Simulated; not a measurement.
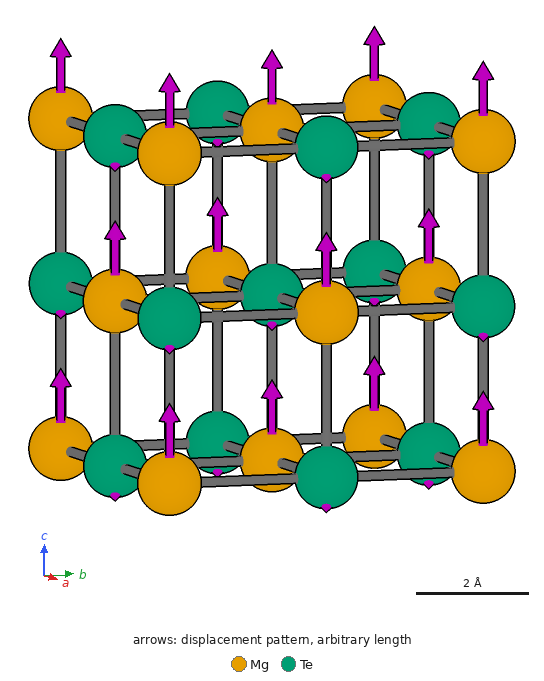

One vibrational mode of crystalline MgTe at the zone centre. Displacements are drawn as purple arrows; their common scale and sign are arbitrary. Style: ball-and-stick. Shown: the conventional cell (4 times the calculation's cell), slightly off an axis. Lengths and directions refer to the drawn axes.

All numbers below come from DFT PBE, scalar-relativistic, plane waves, PAW. Set-up: plane-wave cutoff 420 eV; k-point mesh 10 × 10 × 10; occupations gaussian; smearing width 0.05 eV; no spin polarisation.

Frequencies are those without the non-analytic (LO–TO) term.

Q: What mode is this, and where does it lie in the spectrum?

A: This is the T₁u mode (triply degenerate; one member of the set is drawn) at 139 cm⁻¹, the only optical level, infrared-active by symmetry. The Mg sublattice moves against the Te sublattice, along c; it stretches the shortest Mg–Te bonds (2.99 Å); the kinetic energy is shared as Mg 84 %, Te 16 %.

The PBE phonon run behind this needed 10 s on 2 threads of Arm Neoverse V1, with a peak memory of 0.47 GiB. The command was `dft run input.yaml --threads 2 --pin off --max-ram 5120MiB --backend cpu --events-out ev --progress --plain --runs-dir out`. The host was shared with other jobs. The program was a development build.
